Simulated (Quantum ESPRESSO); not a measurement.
# InAs: 7 runs along one coordinate

System: InAs (F-43m, 2 atoms in the cell).
Method: Kohn-Sham DFT of a periodic cell, rev-vdW-DF2, PseudoDojo 0.4.1 SR PBE standard, no spin polarisation (Quantum ESPRESSO 7.5).

The 7 runs differ only in the geometry, by an even scaling of the cell at fixed fractional positions. The structure derives from an entry of the Crystallography Open Database.

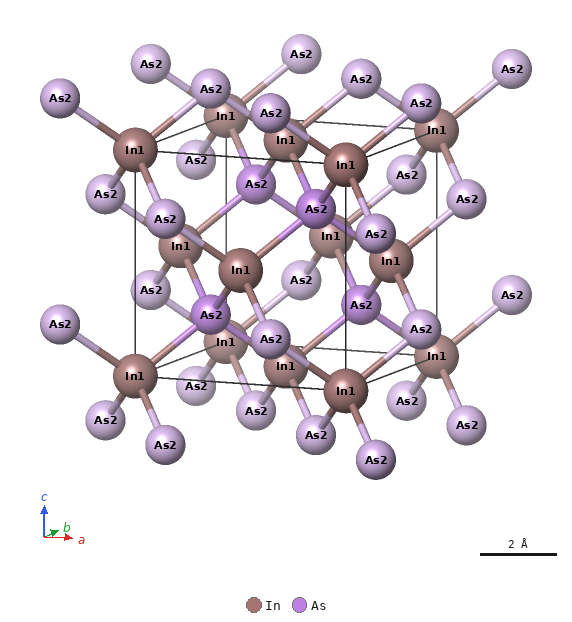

Figure 1. The structure of run 4 (ball-and-stick view of the cell 4 times as large as that of the calculation, set on its symmetry axes, seen slightly off an axis; neighbours outside the cell are drawn fainter; atoms are numbered from 1 in the order of the input).

### Input of run 4
```
&CONTROL
  calculation = 'scf'
  prefix = 'pwscf'
  outdir = './tmp'
  pseudo_dir = './pseudo'
  tprnfor = .true.
  tstress = .true.
  disk_io = 'nowf'
/
&SYSTEM
  ibrav = 0
  nat = 2
  ntyp = 2
  ecutwfc = 84
  nbnd = 21
  input_dft = 'vdw-df2-b86r'
  occupations = 'smearing'
  smearing = 'fd'
  degauss = 0.00367493
/
&ELECTRONS
  conv_thr = 4d-10
  electron_maxstep = 120
  mixing_beta = 0.5
/
ATOMIC_SPECIES
In   114.8180 In.upf
As    74.9216 As.upf
CELL_PARAMETERS angstrom
   0.0000000000    3.0180000000    3.0180000000
   3.0180000000    0.0000000000    3.0180000000
   3.0180000000    3.0180000000    0.0000000000
ATOMIC_POSITIONS crystal
In     0.0000000000    0.0000000000    0.0000000000
As     0.7500000000    0.7500000000    0.7500000000
K_POINTS automatic
8 8 8 0 0 0
```

Command:
```bash
OMP_NUM_THREADS=1 pw.x -in pw.in > pw.out
```

Run 5 differs from it as follows:
```diff
-   0.0000000000    3.0180000000    3.0180000000
-   3.0180000000    0.0000000000    3.0180000000
-   3.0180000000    3.0180000000    0.0000000000
+   0.0000000000    3.0379873375    3.0379873375
+   3.0379873375    0.0000000000    3.0379873375
+   3.0379873375    3.0379873375    0.0000000000
```

### Results, with one run withheld

| run | volume per atom (Å³) | free energy per atom, from the lowest run given (meV) | pressure (GPa) |
| --- | --- | --- | --- |
| 1 | 25.840 | 64.95 | 7.51 |
| 2 | 26.389 | 42.09 | 5.82 |
| 3 | 26.939 | 24.75 | 4.30 |
| 4 | 27.489 | 12.36 | 2.93 |
| 5 | 28.039 | ? | ? |
| 6 | 28.588 | 0.42 | 0.62 |
| 7 | 29.138 | 0.00 | −0.36 |

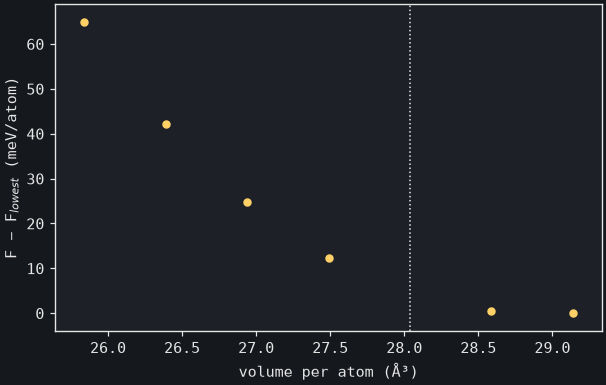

Figure 2. Free energy per atom of the runs given; the dotted line marks run 5.

What should run 5 give?

A cubic polynomial in V^(−2/3) (the Birch–Murnaghan form), fitted to the 6 runs given, misses them by at most 0.01 meV per atom. With x = V^(−2/3) − 0.11014 Å⁻², it reads F = 14.888 + 7560.9 x + 9.5861e+05 x² + 3.3839e+06 x³ (meV per atom). At run 5 it gives 4.40 meV per atom, and the run itself gives 4.41. The slope of the fit gives a pressure −dF/dV of 1.72 GPa there, and the run prints 1.71 GPa. The fit has its minimum at 28.931 Å³ per atom, where V d²F/dV² gives 50.9 GPa: the bulk modulus at this level, since symmetry fixes the shape and the positions.

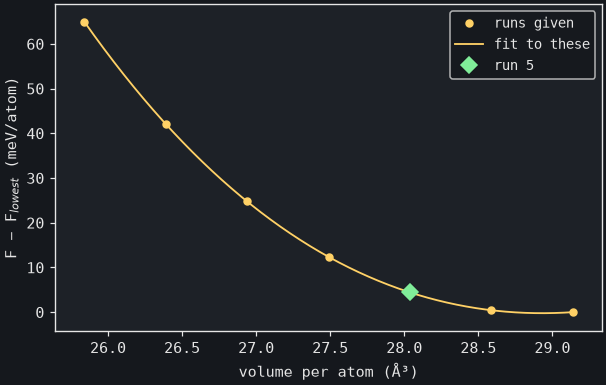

Figure 3. The fit and the withheld run.

### Some lines of the output (run 5)
```
[...]
     unit-cell volume          =     378.4291 (a.u.)^3
     number of k points=    29  Fermi-Dirac smearing, width (Ry)=  0.0037
     total energy              =    -344.79942965 Ry
     total energy              =    -344.81489445 Ry
     total energy              =    -344.81541702 Ry
     total energy              =    -344.81549471 Ry
     total energy              =    -344.81550101 Ry
     total energy              =    -344.81550156 Ry
     total energy              =    -344.81550158 Ry
     the Fermi energy is     7.8116 ev
!    total energy              =    -344.81550158 Ry
     The total energy is F=E-TS. E is the sum of the following terms:
     Computing stress (Cartesian axis) and pressure
          total   stress  (Ry/bohr**3)                   (kbar)     P=       17.10
```

Notes: The record of the run, not the program, notes: potentials made for another functional. Points of doubt noted for this run: potentials made for another functional.

Time and hardware: 7 timed runs behind this (rev-vdW-DF2 single point; inputs of 2 atoms) took 1.8 min of wall time each, on one thread of Arm Neoverse V1. The hosts were shared with other jobs.
